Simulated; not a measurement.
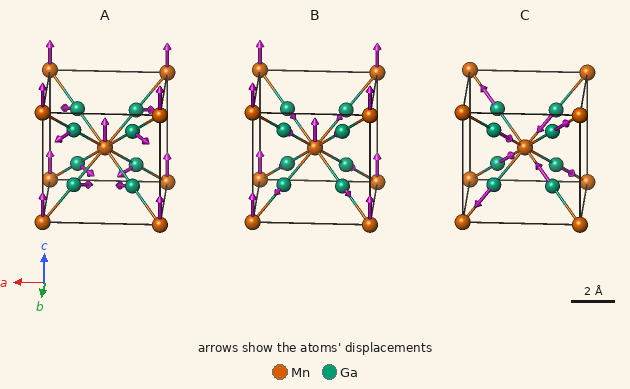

Modes of a crystal of MnGa4, space group Im-3m (No. 229), at the zone centre (one member of each degenerate set). The purple arrows give the relative displacements of the atoms. A ball-and-stick model of the conventional cell (2 times the calculation's cell), seen from a free direction. Lengths and directions refer to the drawn axes.

The calculation used DFT PBE, scalar-relativistic, plane waves, PAW.

The frequencies depend somewhat on the k-mesh and the smearing.

Give the symmetry species and the selection rules of each.

A is T₁u, infrared-active by symmetry (176 cm⁻¹). B is T₁u, infrared-active by symmetry (326 cm⁻¹). C is A₂u, silent by symmetry (neither infrared- nor Raman-active) (192 cm⁻¹). The crystal has a centre of inversion, so no mode is both. In a metal the free carriers screen the infrared response.

Timing: the PBE phonon run behind this took 5.8 min on one thread of AMD EPYC 9R45 (Zen 5), with a peak memory of 2.4 GiB. The host was shared, so the time is rough. The program was a development build.
